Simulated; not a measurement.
**From Co$_{2}$Ge to Co$_{2}$Si**

System: Co$_{2}$Ge (6 atoms in the cell).
Method of run 1: DFT PBEsol, scalar-relativistic, plane waves, PAW, spin-polarised.
System of run 2: Co$_{2}$Si (P6₃/mmc, 6 atoms in the cell).

On run 1: The structure derives from a Materials Project entry. On run 2: The structure was made by swapping elements on the sites of another compound; it need not be a known phase. It belongs to a series of runs on one base structure; here: Ge -> Si on all its sites. Text and figures count atoms from 1; the logs count them from 0 in places.

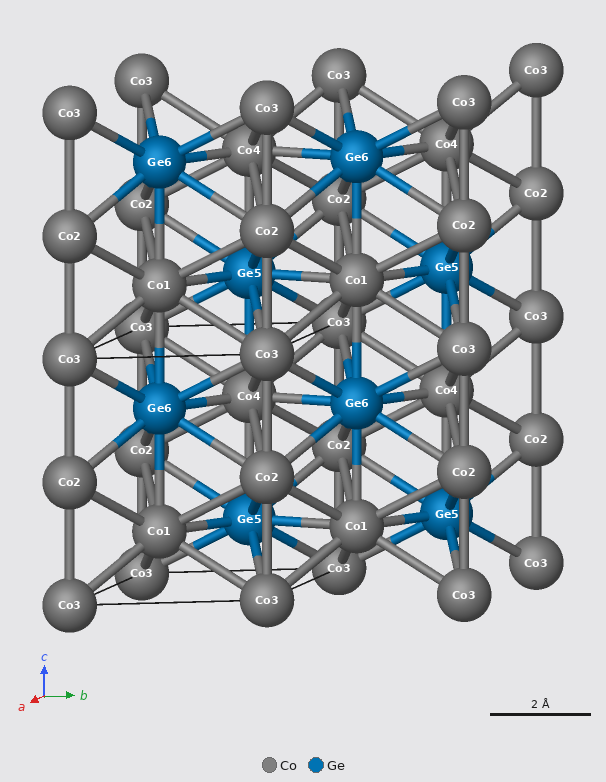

Fig. 1: The structure as given in the input (ball-and-stick view of the cell of the calculation, repeated 1 × 2 × 2, seen slightly off an axis; atoms are numbered from 1 in the order of the input). An atom can appear more than once, as a periodic image. Near neighbours in the periodic cell (some may lie outside the picture): Co has 6 Co at 2.63 Å and 5 Ge at 2.31 to 2.51 Å; Co has 8 Co at 2.51 to 2.63 Å and 6 Ge at 2.63 Å; Ge has 11 Co at 2.31 to 2.63 Å.

### The input, run 1
```yaml
crystal:
  lattice:
    - [4.0052799007, 0.0, 0.0]
    - [-2.0026399504, 3.4686741433, 0.0]
    - [0.0, 0.0, 5.015049]
  atoms:
    - { symbol: Co, position: [0.66666667, 0.33333333, 0.25], spin: 3.0 }
    - { symbol: Co, position: [0.0, 0.0, 0.5], spin: 3.0 }
    - { symbol: Co, position: [0.0, 0.0, 0.0], spin: 3.0 }
    - { symbol: Co, position: [0.33333333, 0.66666667, 0.75], spin: 3.0 }
    - { symbol: Ge, position: [0.33333333, 0.66666667, 0.25] }
    - { symbol: Ge, position: [0.66666667, 0.33333333, 0.75] }
basis:
  ecutwfc: 420
kpoints:
  mp_grid: { grid: [6, 6, 4] }
hamiltonian:
  xc: pbesol
scf:
  occupations: { method: gaussian, width: 0.1 }
  lower_state_search: "off"
output:
  forces: true
  stress: true
  eigenvalues: true
  populations: true
magnetization:
  spin_polarized: true
```

Launched with:
```bash
dft run input.yaml --threads 2 --pin off --max-ram 5120MiB --backend cpu --events-out ev --progress --plain --runs-dir out
```

Hardware: 2 threads of Intel Xeon @ 2.90GHz (Ice Lake), 192 GiB of memory available, shared host.

### Output, shortened to warnings, some set-up lines, iterations and results (run 1)
```
WARN: the starting moments were not kept: the SCF closed with an absolute magnetisation of 2.5e-5 μB, where they sum to 12 μB in size (4 sites). That is at most 0.1 of that sum. Measured as dr2_m measures the in/out step, that magnetisation stands 3.6e-10 eV from none, at or under the dr2_threshold of 1.0e-7 eV: it is no larger than a step whose dr2_m would equal this threshold. The system may …
Basis set: ecut = 420 eV, 1385 PW (Γ), exchange–correlation on 54×54×72 points (8 copies of the dense FFT grid, shifted against one another)
Symmetry: 24 space group operations
k-points: 21 of 144
Initial density: superposition of atomic densities (chi_scale 0.1, normalization cell)
[...]
SCF iter   1: F=—  HF=-28877.982638 eV  |F-HF|=—  |Δ(HF+E_count)|=         —  Δρ=1.78e-1 (↑1.27e-1 ↓1.78e-1)  dr2=5.71e0  dr2_m=1.40e1  M=5.485 μB ∫|m|=6.386 μB  β_m=0.30  …
SCF iter   2: F=—  HF=-28878.065187 eV  |F-HF|=—  |Δ(HF+E_count)|=   8.25e-2  Δρ=1.90e-1 (↑1.55e-1 ↓1.90e-1)  dr2=1.54e1  dr2_m=1.49e1  M=5.422 μB ∫|m|=6.418 μB  β_m=0.30  …
SCF iter   3: F=—  HF=-28877.579404 eV  |F-HF|=—  |Δ(HF+E_count)|=   4.86e-1  Δρ=1.47e-1 (↑1.44e-1 ↓1.47e-1)  dr2=2.18e0  dr2_m=1.30e1  M=5.703 μB ∫|m|=6.748 μB  β_m=0.30  …
SCF iter   4: F=—  HF=-28878.593235 eV  |F-HF|=—  |Δ(HF+E_count)|=    1.01e0  Δρ=1.47e-1 (↑1.21e-1 ↓1.47e-1)  dr2=8.70e0  dr2_m=9.19e0  M=5.108 μB ∫|m|=6.106 μB  β_m=0.55  …
SCF iter   5: F=—  HF=-28883.340664 eV  |F-HF|=—  |Δ(HF+E_count)|=    4.75e0  Δρ=2.89e-1 (↑1.19e-1 ↓2.89e-1)  dr2=7.77e1  dr2_m=8.82e0  M=5.005 μB ∫|m|=5.852 μB  β_m=0.13  …
[... 32 lines ...]
SCF iter  38: F=—  HF=-28879.815452 eV  |F-HF|=—  |Δ(HF+E_count)|=   6.36e-7  Δρ=4.00e-5 (↑4.00e-5 ↓3.20e-5)  dr2=2.71e-6  dr2_m=5.48e-8  M=0.003 μB ∫|m|=0.003 μB  β_m=0.63  …
SCF iter  39: F=—  HF=-28879.815452 eV  |F-HF|=—  |Δ(HF+E_count)|=   7.68e-8  Δρ=9.74e-6 (↑9.74e-6 ↓8.05e-6)  dr2=1.63e-7  dr2_m=4.91e-9  M=-0.001 μB ∫|m|=0.001 μB  β_m=0.81  …
SCF iter  40: F=-28879.815452 eV  HF=-28879.815452 eV  |F-HF|=2.04e-8  |Δ(HF+E_count)|=   3.19e-9  Δρ=3.46e-6 (↑3.46e-6 ↓3.30e-6)  dr2=2.24e-8  dr2_m=5.80e-10  M=-0.000 μB …
SCF iter  41: F=-28879.815452 eV  HF=-28879.815452 eV  |F-HF|=6.94e-9  |Δ(HF+E_count)|=  4.22e-10  Δρ=1.96e-6 (↑1.86e-6 ↓1.96e-6)  dr2=7.54e-9  dr2_m=7.96e-11  M=0.000 μB …
SCF 1 converged in 41 iterations: F = -28879.815452 eV  dr2 = 7.54e-9
SCF converged after 41 iterations
Magnetization: 0.0000 μB (48.0000 up, 48.0000 down)
Absolute magnetization: 0.0000 μB (∫|ρ↑−ρ↓|, with the PAW one-centre terms)
Spin contamination: 0.0000 ħ² per cell (⟨S²⟩ above its minimum at these occupations)
Per-site moments (μB) at R_I (Å): [(-2.418038198949706e-6, 0.9538853894038443), (7.398795342353823e-6, 1.03435385625), (7.39879534223886e-6, 1.03435385625), (-2.4180381989991036e-6, 0.9538853894038443), (-2.2209521732716451e-7, 0.9538853894038443), (-2.220952175083365e-7, 0.9538853894038443)]
Free energy (F): -28879.815452 eV
Harris-Foulkes:  -28879.815452 eV  (|F-HF|=6.94e-9)
Internal energy: -28879.783612 eV  (E = F + TS)
E sigma→0 (E₀):  -28879.799532 eV
Entropy (-TS):   -0.031840 eV (-5.307 meV/atom)
Fermi energy:    17.735054 eV
--- Per-component energies (eV) ---
  E_band       = -1049.132460
  E_kinetic    = 2048.557390
  E_local      = -15340.452332  (includes V_loc(G=0)·N_el)
  E_nonlocal   = 2683.672006
  E_hartree    = 6555.020919
  E_xc         = -782.970762
  E_vxc        = -950.433039  (∫ρ·V_xc dr)
  E_paw        = -9902.952377  (= ΣΔE_a)
  E_vpaw       = -2600.516116  (= ΣTr[D̂ρ^β])
  E_aug_tail   = 0.000770  (compensation charges beyond the density's cutoff)
  E_ewald      = -14143.248777
  E_core_change = 2.589549  (= ΣΔE_core)
  E_smearing   = -0.031840  (= −TS)
  E_closure    = -0.000000  (closes the sum)
  Σ components = -28879.815452   (vs F -28879.815452, Δ=0.00e0)
--- Forces (eV/Å), atoms counted from 1 ---
  atom   1  Co    -0.00000000     0.00000000     0.00000000
  atom   2  Co    -0.00000000    -0.00000000     0.00000000
  atom   3  Co     0.00000000     0.00000000    -0.00000000
  atom   4  Co     0.00000000    -0.00000000    -0.00000000
  atom   5  Ge    -0.00000000     0.00000000     0.00000000
  atom   6  Ge    -0.00000000    -0.00000000    -0.00000000
  max |Σ_I F_I| component: 7.40e-17 eV/Å
--- Stress (GPa, compression-positive) ---
       -9.807067      -0.000000      -0.000000
       -0.000000      -9.807067      -0.000000
       -0.000000      -0.000000      -8.908805
  P = ⅓ Tr σ = -9.5076 GPa (-95.076 kbar)
--- Löwdin populations: 6 sites ---
  site symbol       q [e]    m [muB]
     0     Co     16.6303    -0.0000
     1     Co     16.5640     0.0000
     2     Co     16.5640     0.0000
     3     Co     16.6303    -0.0000
     4     Ge     14.4621    -0.0000
     5     Ge     14.4621    -0.0000
  spilling = 0.007157 (of n_electrons = 96.000000)
```

The input of run 2 differs as follows (lines with − go, lines with + come):
```diff
-    - [4.0052799007, 0.0, 0.0]
-    - [-2.0026399504, 3.4686741433, 0.0]
-    - [0.0, 0.0, 5.015049]
+    - [3.88370665, 0.0, 0.0]
+    - [-1.941853325, 3.3633886198, 0.0]
+    - [0.0, 0.0, 4.8519159075]
-    - { symbol: Co, position: [0.66666667, 0.33333333, 0.25], spin: 3.0 }
+    - { symbol: Co, position: [0.6666666667, 0.3333333333, 0.25], spin: 3.0 }
-    - { symbol: Co, position: [0.33333333, 0.66666667, 0.75], spin: 3.0 }
-    - { symbol: Ge, position: [0.33333333, 0.66666667, 0.25] }
-    - { symbol: Ge, position: [0.66666667, 0.33333333, 0.75] }
+    - { symbol: Co, position: [0.3333333333, 0.6666666667, 0.75], spin: 3.0 }
+    - { symbol: Si, position: [0.3333333333, 0.6666666667, 0.25] }
+    - { symbol: Si, position: [0.6666666667, 0.3333333333, 0.75] }
```

Predict how the results change.

The total energies belong to different systems, so their difference says nothing on which is more stable or more accurate. The pressure goes from −9.51 to −5.88 GPa. The volume per atom goes from 11.61 to 10.56 Å³. The SCF takes 22 iterations against 41. The plane waves at Γ go from 1385 to 1265. On the same kind of shared host run 2 took about 0.54 times as long.

### Output, shortened to warnings, some set-up lines, iterations and results (run 2)
```
WARN: the starting moments were not kept: the SCF closed with an absolute magnetisation of 1.1e-4 μB, where they sum to 12 μB in size (4 sites). That is at most 0.1 of that sum. Measured as dr2_m measures the in/out step, that magnetisation stands 7.9e-9 eV from none, at or under the dr2_threshold of 1.0e-7 eV: it is no larger than a step whose dr2_m would equal this threshold. The system may …
Basis set: ecut = 420 eV, 1265 PW (Γ), exchange–correlation on 54×54×72 points (8 copies of the dense FFT grid, shifted against one another)
Symmetry: 24 space group operations
k-points: 21 of 144
Initial density: superposition of atomic densities (chi_scale 0.1, normalization cell)
[...]
SCF iter   1: F=—  HF=-21615.233766 eV  |F-HF|=—  |Δ(HF+E_count)|=         —  Δρ=1.68e-1 (↑1.55e-1 ↓1.68e-1)  dr2=4.26e0  dr2_m=1.42e1  M=5.427 μB ∫|m|=6.354 μB  β_m=0.30  …
SCF iter   2: F=—  HF=-21615.453530 eV  |F-HF|=—  |Δ(HF+E_count)|=   2.20e-1  Δρ=1.89e-1 (↑1.67e-1 ↓1.89e-1)  dr2=1.11e1  dr2_m=1.53e1  M=5.211 μB ∫|m|=6.217 μB  β_m=0.30  …
SCF iter   3: F=—  HF=-21615.018317 eV  |F-HF|=—  |Δ(HF+E_count)|=   4.35e-1  Δρ=1.58e-1 (↑1.58e-1 ↓1.55e-1)  dr2=9.89e-1  dr2_m=1.40e1  M=5.388 μB ∫|m|=6.498 μB  β_m=0.30  …
SCF iter   4: F=—  HF=-21615.964465 eV  |F-HF|=—  |Δ(HF+E_count)|=   9.46e-1  Δρ=1.34e-1 (↑1.28e-1 ↓1.34e-1)  dr2=2.41e0  dr2_m=9.34e0  M=4.846 μB ∫|m|=5.884 μB  β_m=0.65  …
SCF iter   5: F=—  HF=-21618.812422 eV  |F-HF|=—  |Δ(HF+E_count)|=    2.85e0  Δρ=2.10e-1 (↑1.02e-1 ↓2.10e-1)  dr2=3.62e1  dr2_m=5.32e0  M=4.301 μB ∫|m|=5.227 μB  β_m=0.38  …
[... 13 lines ...]
SCF iter  19: F=—  HF=-21617.693693 eV  |F-HF|=—  |Δ(HF+E_count)|=   4.67e-6  Δρ=1.30e-4 (↑1.30e-4 ↓1.23e-4)  dr2=3.04e-5  dr2_m=2.44e-7  M=0.006 μB ∫|m|=0.007 μB  β_m=0.88  …
SCF iter  20: F=—  HF=-21617.693692 eV  |F-HF|=—  |Δ(HF+E_count)|=   1.19e-6  Δρ=1.33e-5 (↑1.33e-5 ↓5.36e-6)  dr2=1.50e-7  dr2_m=1.54e-8  M=0.001 μB ∫|m|=0.001 μB  β_m=0.94  …
SCF iter  21: F=—  HF=-21617.693692 eV  |F-HF|=—  |Δ(HF+E_count)|=   2.27e-8  Δρ=1.58e-5 (↑1.58e-5 ↓1.19e-5)  dr2=3.81e-7  dr2_m=5.51e-9  M=0.001 μB ∫|m|=0.001 μB  β_m=0.94  …
SCF iter  22: F=-21617.693692 eV  HF=-21617.693692 eV  |F-HF|=1.02e-8  |Δ(HF+E_count)|=   8.93e-9  Δρ=2.70e-6 (↑2.28e-6 ↓2.70e-6)  dr2=1.17e-8  dr2_m=7.21e-11  M=0.000 μB …
SCF 1 converged in 22 iterations: F = -21617.693692 eV  dr2 = 1.17e-8
SCF converged after 22 iterations
Magnetization: 0.0001 μB (38.0000 up, 38.0000 down)
Absolute magnetization: 0.0001 μB (∫|ρ↑−ρ↓|, with the PAW one-centre terms)
Spin contamination: 0.0000 ħ² per cell (⟨S²⟩ above its minimum at these occupations)
Per-site moments (μB) at R_I (Å): [(1.8823116378682173e-5, 0.9249318704376519), (3.286280121753522e-5, 1.000707655921875), (3.2862801217157946e-5, 1.000707655921875), (1.882311637910541e-5, 0.9249318704376519), (-1.1081834638176387e-6, 0.9249318704376519), (-1.108183463817441e-6, …
Free energy (F): -21617.693692 eV
Harris-Foulkes:  -21617.693692 eV  (|F-HF|=1.02e-8)
Internal energy: -21617.664937 eV  (E = F + TS)
E sigma→0 (E₀):  -21617.679314 eV
Entropy (-TS):   -0.028755 eV (-4.793 meV/atom)
Fermi energy:    17.581262 eV
--- Per-component energies (eV) ---
  E_band       = -939.489345
  E_kinetic    = 1918.583138
  E_local      = -13064.162514  (includes V_loc(G=0)·N_el)
  E_nonlocal   = 1880.594100
  E_hartree    = 5607.279752
  E_xc         = -748.153226
  E_vxc        = -922.128943  (∫ρ·V_xc dr)
  E_paw        = -6935.150005  (= ΣΔE_a)
  E_vpaw       = -1966.933826  (= ΣTr[D̂ρ^β])
  E_aug_tail   = 0.000302  (compensation charges beyond the density's cutoff)
  E_ewald      = -10277.473281
  E_core_change = 0.816798  (= ΣΔE_core)
  E_smearing   = -0.028755  (= −TS)
  E_closure    = -0.000000  (closes the sum)
  Σ components = -21617.693692   (vs F -21617.693692, Δ=0.00e0)
--- Forces (eV/Å), atoms counted from 1 ---
  atom   1  Co     0.00000000    -0.00000000     0.00000000
  atom   2  Co     0.00000000     0.00000000     0.00000000
  atom   3  Co     0.00000000     0.00000000    -0.00000000
  atom   4  Co     0.00000000     0.00000000     0.00000000
  atom   5  Si    -0.00000000    -0.00000000     0.00000000
  atom   6  Si    -0.00000000     0.00000000     0.00000000
  max |Σ_I F_I| component: 9.25e-18 eV/Å
--- Stress (GPa, compression-positive) ---
       -6.805521      -0.000000       0.000000
       -0.000000      -6.805521       0.000000
        0.000000       0.000000      -4.038036
  P = ⅓ Tr σ = -5.8830 GPa (-58.830 kbar)
--- Löwdin populations: 6 sites ---
  site symbol       q [e]    m [muB]
     0     Co     16.6763     0.0000
     1     Co     16.5897     0.0000
     2     Co     16.5897     0.0000
     3     Co     16.6763     0.0000
     4     Si      4.3035    -0.0000
     5     Si      4.3035    -0.0000
  spilling = 0.011329 (of n_electrons = 76.000000)
```

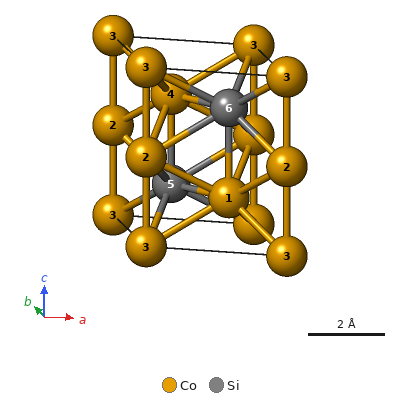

Fig. 2: The input structure of run 2 (ball-and-stick view of the cell of the calculation, seen slightly off an axis; atoms are numbered from 1 in the order of the input). An atom can appear more than once, as a periodic image.

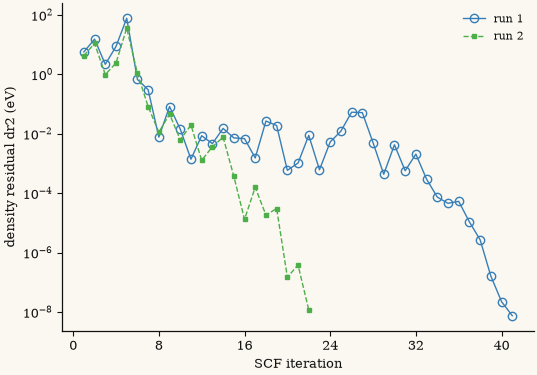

Fig. 3: Convergence of the two runs: density residual dr2 against the SCF iteration. Run 1 takes 41 iterations in all, and run 2 takes 22.

### The two runs side by side

```tsv
quantity	run 1	run 2
outcome	converged	converged
free energy per atom (eV)	−4813.3026	−3602.9489
energy per atom, smearing taken to zero (eV)	−4813.2999	−3602.9466
gap on the mesh (eV)	0.00	0.00
net moment of the cell (μB)	0.00	0.00
absolute moment of the cell (μB)	0.00	0.00
pressure (GPa)	−9.51	−5.88
volume per atom (Å³)	11.61	10.56
largest force (eV/Å)	0.000	0.000
SCF iterations	41	22
irreducible k-points	21	21
plane waves at Γ	1385	1265
wall time (shared host)	23 s	13 s
```

For both runs: Warnings: starting moments were lost or changed. For run 1: The cell is under a tension of 9.5 GPa at this level, so it is not at its volume of zero pressure. For run 2: The cell is under a tension of 5.9 GPa at this level, so it is not at its volume of zero pressure.
